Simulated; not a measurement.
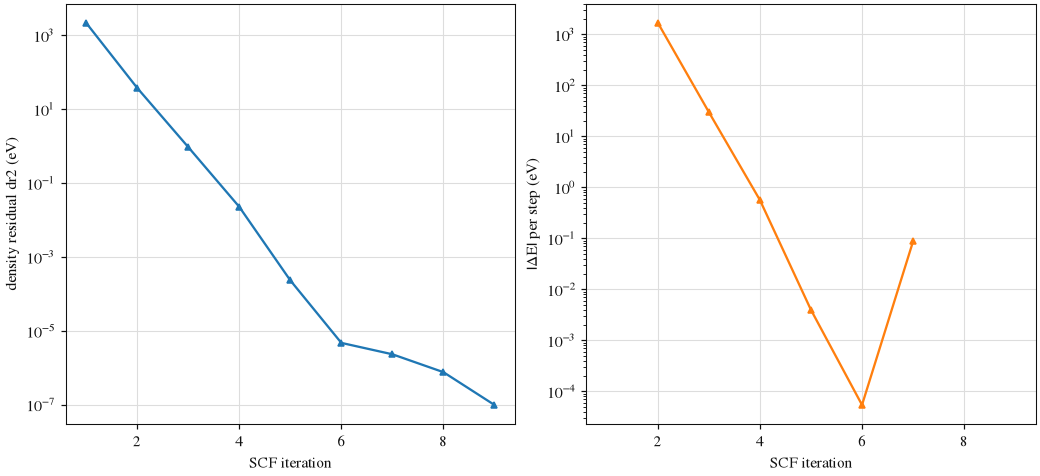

The plot shows the SCF iterations of a calculation: density residual dr2, step-to-step change of the Harris–Foulkes energy. Energy differences below 3 × 10⁻⁶ eV aren't drawn. The starting density is a sum of atomic densities corrected by a trained network.

CdO (4 atoms in the cell), run with an electronic-structure code.

```
crystal:
  lattice:
    - [3.6687166711, 0.0, 0.0]
    - [-1.8343583356, 3.1772018365, 0.0]
    - [0.0, 0.0, 5.8010621553]
  atoms:
    - { symbol: Cd, position: [0.6666666667, 0.3333333333, 0.4997426253] }
    - { symbol: Cd, position: [0.3333333333, 0.6666666667, -0.0002573747] }
    - { symbol: O, position: [0.6666666667, 0.3333333333, 0.8851792532] }
    - { symbol: O, position: [0.3333333333, 0.6666666667, 0.3851792532] }
basis:
  ecutwfc: "50 eV"
kpoints:
  mp_grid: { grid: [12, 12, 8] }
hamiltonian:
  xc: pbe
scf:
  occupations: { method: gaussian, width: 0.1 }
  max_iter: 100
output:
  forces: true
  eigenvalues: true
  stress: true
```

Command:
```bash
dft run input.yaml --threads 1 --pin off --max-ram 2560MiB --backend cpu --events-out ev --progress --plain --runs-dir out
```

Did the calculation converge?

Answer. It converged, after 9 iterations. The residual falls at every step. From the first spectrum the program read the system as a metal and chose the LDOS preconditioner.

Read the residual at the first and at the last step drawn.

Answer. It starts near 2 × 10³ and ends near 10⁻⁷ eV.

Is anything amiss with this input?

Answer. The input holds a fault (a cutoff far too low). The SCF closed all the same, which doesn't make the results meaningful for the real system.

Cost: the run behind this (4 atoms in its input) took 1.4 s (wall time) on one thread of Intel Xeon 6975P-C (Granite Rapids), with a peak memory of 0.29 GiB. The host was shared with other jobs. The program was a development build.
